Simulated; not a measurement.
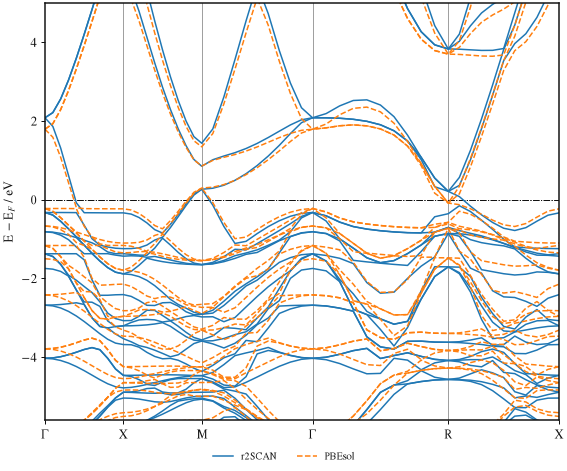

Band structures of PdAu3, space group Pm-3m (No. 221), 4 atoms in the cell (cubic a = 4.071 Å), by two methods on the same cell. Each is counted from its own Fermi level.

### What changes from one method to the other?

Both give a metal. Levels within 1 eV of the Fermi level in either run differ by 0.11 eV on average and by 0.30 eV at most (at R). Filled levels 1 to 5 eV under it lie 0.20 eV higher on average in PBEsol than in r2SCAN.

Settings. r2SCAN: all-electron LAPW, no spin polarisation, no spin-orbit coupling, 7×7×7 k mesh, Fermi-Dirac smearing of 0.05 eV. PBEsol: all-electron LAPW, no spin polarisation, no spin-orbit coupling, 7×7×7 k mesh, Fermi-Dirac smearing of 0.05 eV.

The cell is at −0 GPa in r2SCAN and −5 GPa in PBEsol. Spin-orbit coupling is left out, which matters for Au. The cell comes from a database of computed structures, and whether it is the stable form of this composition wasn't checked.

Wall times with 4 atoms in the input: PBEsol band structure, 39 s; r2SCAN band structure, 44 s. They ran on 2 threads of Arm Neoverse V1. Each time covers all that its run computed. The hosts were shared, and the program was a development build.
